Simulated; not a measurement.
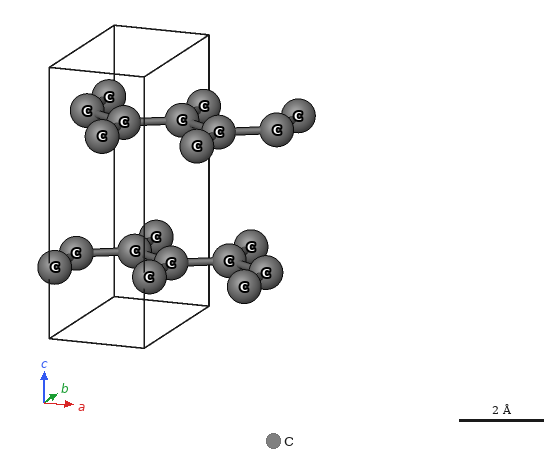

This is solid C. The picture is a ball-and-stick view of the conventional cell (2 times the calculation's cell), repeated 2 × 1 × 1 with one cell outlined, seen slightly off an axis. Lengths and directions refer to the drawn axes.

These are results of DFT LDA, scalar-relativistic, plane waves, PAW, not measurements. (plane-wave cutoff 420 eV; occupations gaussian; smearing width 0.1 eV; no spin polarisation) The k-mesh is chosen for each cell (18×18×6, 12×12×10).

The variant: Every carbon atom is replaced by silicon, which gives Si. Cell and atoms are relaxed again (to zero pressure within 0.1 GPa, forces under 0.01 eV/Å).

What is the effect?

Answer. The volume per atom goes from 8.72 to 16.98 Å³. It is metallic before and after. Cell: a 2.446 → 4.733 Å (+93.5 %), b 4.233 → 6.098 Å (+44.0 %), c 6.735 → 4.707 Å (−30.1 %). Volume +94.8 %. The space group stays Fmmm (No. 69).

Drawn alike, the variant:

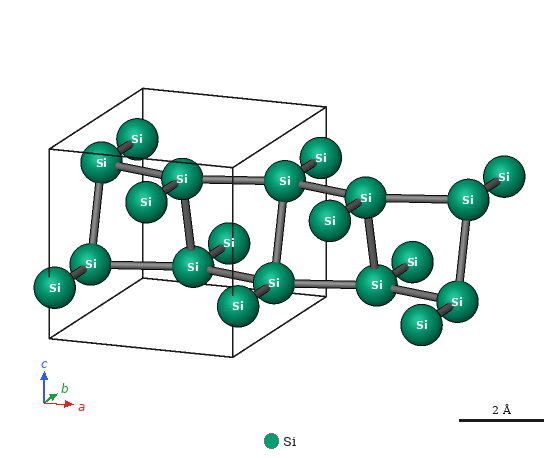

Limits of the set-up: without a dispersion correction the spacing of layers or molecules that only dispersion holds together is unreliable.

Timing: of two of the runs behind this (LDA cell relaxation; inputs of 4 atoms), the shorter took 73 s of wall time and the longer 2.2 min, on one thread of AMD EPYC 7R43 (Zen 3) or Arm Neoverse V2. The hosts were shared, so the times are rough. The program was a development build.
